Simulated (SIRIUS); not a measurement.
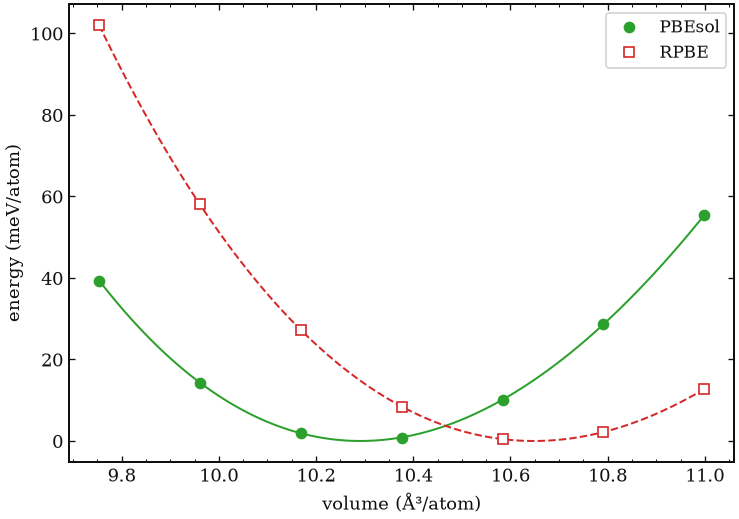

The figure shows the energy against volume, with one curve for each functional, for WC (space group P-6m2).

Computed with SIRIUS 7.12.0: all-electron LAPW DFT, no spin polarisation; energies at scaled volumes of the given cell, shape and fractions fixed, counted from the fit's minimum, third-order Birch-Murnaghan fit. All runs: no spin polarisation.

- k mesh: 10×10×9
- occupations: Fermi–Dirac
- smearing width: 0.05 eV
- potentials: all electron FP LAPW

Give the values behind the plot as a table.

PBEsol:
```tsv
volume (Å³/atom)	energy (meV/atom)
9.75	39.35
9.96	14.33
10.17	1.89
10.38	0.85
10.58	10.16
10.79	28.61
11.00	55.38
```

RPBE:
```tsv
volume (Å³/atom)	energy (meV/atom)
9.75	102
9.96	58
10.17	27
10.38	8
10.58	0
10.79	2
11.00	13
```

Caveats: the atomic fractions, and in a volume scan the shape, are frozen while scaling, which makes layered, chain and framework solids too stiff.

Wall time of the runs with 2 atoms in the input: RPBE equation of state, 12 min on one thread of Arm Neoverse V2; PBEsol equation of state, 15 min on one thread of AMD EPYC 7R43 (Zen 3). The times give a sense of scale, and aren't a controlled comparison. The hosts were shared with other jobs.
